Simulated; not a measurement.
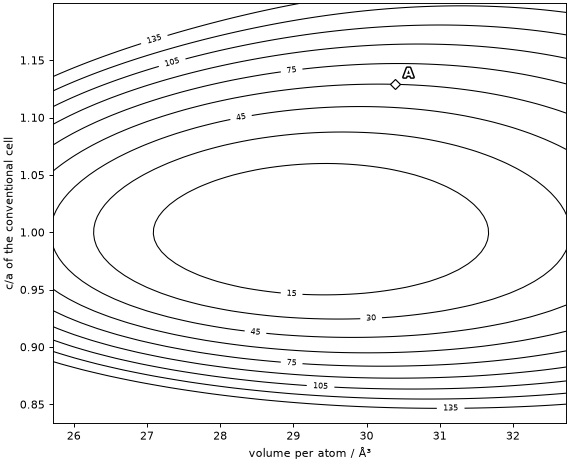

CaZn (Fm-3m, No. 225; 2 atoms in the cell). The energy is mapped over volume and the cell's shape. The first coordinate is: volume per atom; the second: c/a of the conventional cell. Nothing is relaxed (symmetry fixes all fractional coordinates). Grid: 7 × 7 points. Points are written as (first, second). Energies: meV/atom, counted from the lowest grid point. The calculation used an electronic-structure code, DFT PBE, scalar-relativistic, plane waves, PAW. Settings: cutoff 520 eV, k-mesh 14×14×14, gaussian smearing 0.15 eV, no spin polarisation.

In the figure: contour lines labelled in meV/atom (none above 135), the point A. Between grid points the surface is interpolated.

Q: Is A at rest? If not, where is it pushed?

A: A, at (30.39 Å³, 1.129), is not a stationary point. The computed force is 1.2 meV/atom for each Å³ towards smaller values of volume per atom and 780 meV/atom for each unit towards smaller values of c/a of the conventional cell.

The run behind this (2 atoms in its input) needed 10 min (wall time) on one thread of Arm Neoverse V2. The command was `dft run input.yaml --threads 1 --pin off --max-ram 2048MiB --backend cpu --events-out ev --progress --plain --runs-dir out`. The host was shared, so the time is rough. The program was a development build.
